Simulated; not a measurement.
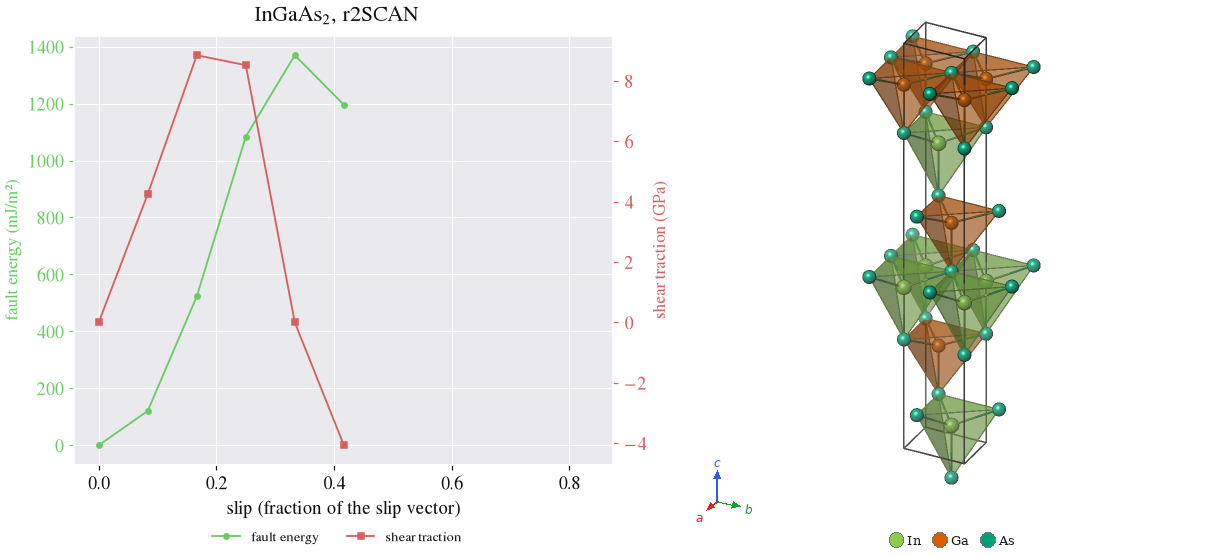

The plot gives the computed fault energy and shear traction against slip for InGaAs₂, space group R3m (No. 160). The cell is drawn beside the plot.

The given structure:
```xyz
12
Lattice="-2.0817 -3.6056 0.0000 2.0817 -3.6056 0.0000 0.0000 0.0000 20.4801" Properties=species:S:1:pos:R:3 pbc="T T T"
In    0.0000   -7.2112    8.1480
In    0.0000   -2.4037   14.9747
In    0.0000   -4.8075    1.3213
Ga    0.0000   -7.2112   18.3958
Ga    0.0000   -2.4037    4.7424
Ga    0.0000   -4.8075   11.5691
As    0.0000   -7.2112   15.9484
As    0.0000   -2.4037    2.2950
As    0.0000   -4.8075    9.1217
As    0.0000   -7.2112    5.5050
As    0.0000   -2.4037   12.3317
As    0.0000   -4.8075   19.1584
```

Computed with an electronic-structure code: rigid slide of a crystal across a plane by tilting cell vector c, one fault a cell, unrelaxed, by plane-wave density functional theory with PAW datasets, free energies less that of the undisturbed cell; scalar-relativistic. Level: r2SCAN, no spin polarisation.

```csv
setting,value
wave cutoff,500 eV
k mesh,9×9×2
occupations,Gaussian
smearing width,0.03 eV
k shift,"(0, 0, 0) (mesh steps)"
start,relaxed
height of the cut,0 (fraction of cell vector c)
slip vector,"(1, 1) (multiples of cell vectors a and b)"
```

The points at slip 0.5000, 0.6667 and 0.8333 are left out of the plot. What values does the calculation give there?

| slip (fraction of the slip vector) | fault energy (mJ/m²) | shear traction (GPa) |
| --- | --- | --- |
| 0.5000 | 1004.6 | −1.83 |
| 0.6667 | 1049.0 | 0.00 |
| 0.8333 | 456.2 | −7.27 |

Note: narrow smearing for a metal; odd k mesh can miss points on the zone edge.

Timing: 9 of the runs behind this (r2SCAN single point; inputs of 12 atoms) took 22 to 64 s of wall time each (median 50 s), on 2 threads of AMD EPYC 9R45 (Zen 5). Launch command: `dft run input.yaml --threads 2 --pin off --max-ram 5120MiB --backend cpu --events-out ev --progress --plain --runs-dir out`. The hosts were shared with other jobs. The program was a development build.
